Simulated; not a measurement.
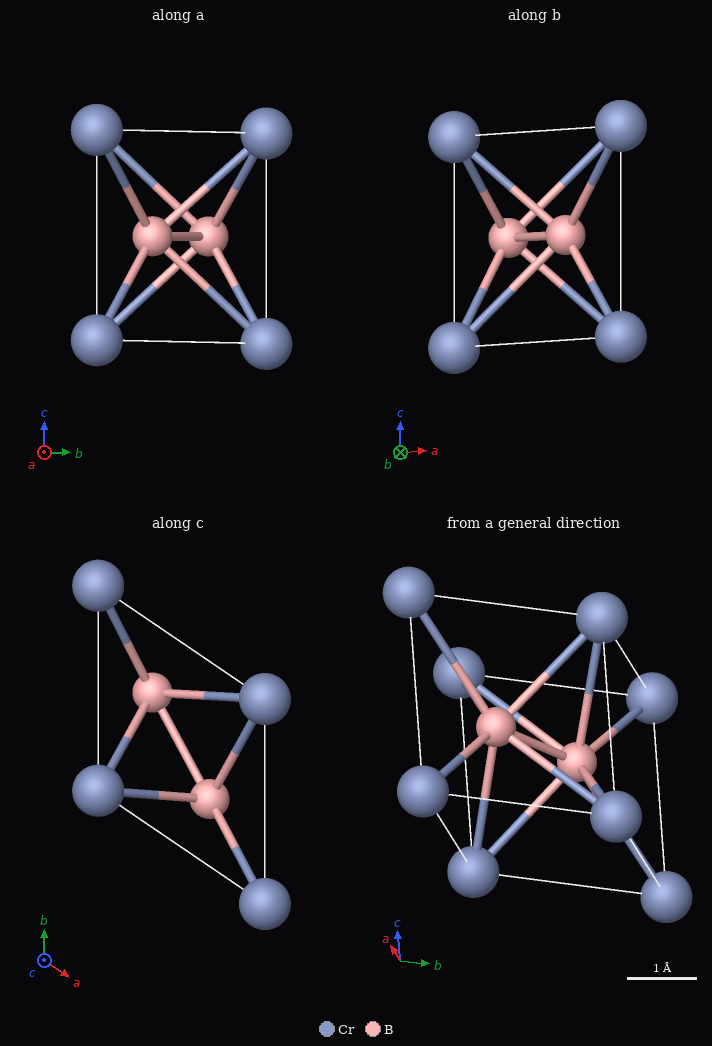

Ball-and-stick drawing of the structure, looking along the a axis, along the b axis, along the c axis and from a general direction. The unit cell is outlined; an atom on or near a face, edge or corner is repeated at each equivalent position.

The lattice constants are a = 2.973 Å, b = 3.017 Å, c = 3.103 Å, α = 94.10°, β = 84.51°, γ = 124.39°.

Count the atoms and give the formula.

Answer. CrB2. The cell holds 1 Cr, 2 B, counting shared atoms by their share.

In how many dimensions do the bonds extend?

Answer. The bonds build a three-dimensional framework.

What pseudo-symmetry does the cell have?

Answer. It is a distorted form of a primitive hexagonal structure, space group P6/mmm (No. 191) within 0.60 Å: AlB₂ type.

Origin of the cell: a structure as deposited in the Crystallography Open Database. The cell was then strained or its atoms displaced on purpose. It was set up as input for a calculation with the program.

The PBE single point behind this (3 atoms in its input) was stopped at its time limit after 2.2 min of wall time on one thread of Arm Neoverse V1, with a peak memory of 0.85 GiB. The host was shared, so the time is rough. The program was a development build.
